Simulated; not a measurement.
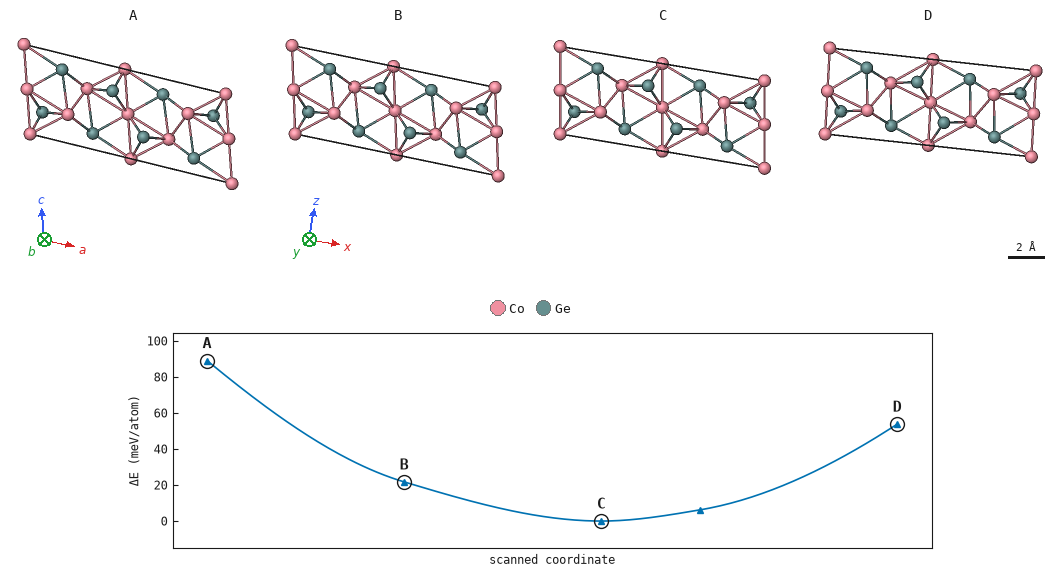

A scan of a crystal of CoGe (C2/m) along one coordinate. x, y and z are the Cartesian axes of the input. Style: ball-and-stick. Shown: the conventional cell (2 times the calculation's cell), repeated 1 × 1 × 1 with one cell outlined, along the b axis. Lengths and directions refer to the drawn axes.

Computed with DFT PBEsol, scalar-relativistic, plane waves, PAW. (plane-wave cutoff 420 eV; k-point mesh 12 × 12 × 8; occupations gaussian; smearing width 0.15 eV; no spin polarisation). Energies (free energies at the smearing named) are counted from the relaxed crystal.

**What is being scanned?**

The cell is strained in shear in the xz plane, with the atoms kept at their fractional coordinates. In the frames the strain is −0.15 (A), −0.075 (B), 0.00 (C), 0.1125 (D). The lowest computed point lies at the strain 0.00 (0.0 meV/atom). The distortion keeps the space group C2/m. At the strain −0.15 the cell of the drawing goes a 11.519 → 11.553 Å, c 4.864 → 4.994 Å, β 99.5° → 107.8°.

Limits of the set-up: an element that often carries a moment was run without spin polarisation.

Run times: 5 of the runs behind this (PBEsol single point; inputs of 8 atoms) took 42 to 89 s of wall time each (median 84 s), on 2 threads of Arm Neoverse V1 or Intel Xeon 6975P-C (Granite Rapids). The hosts were shared, and the program was a development build.
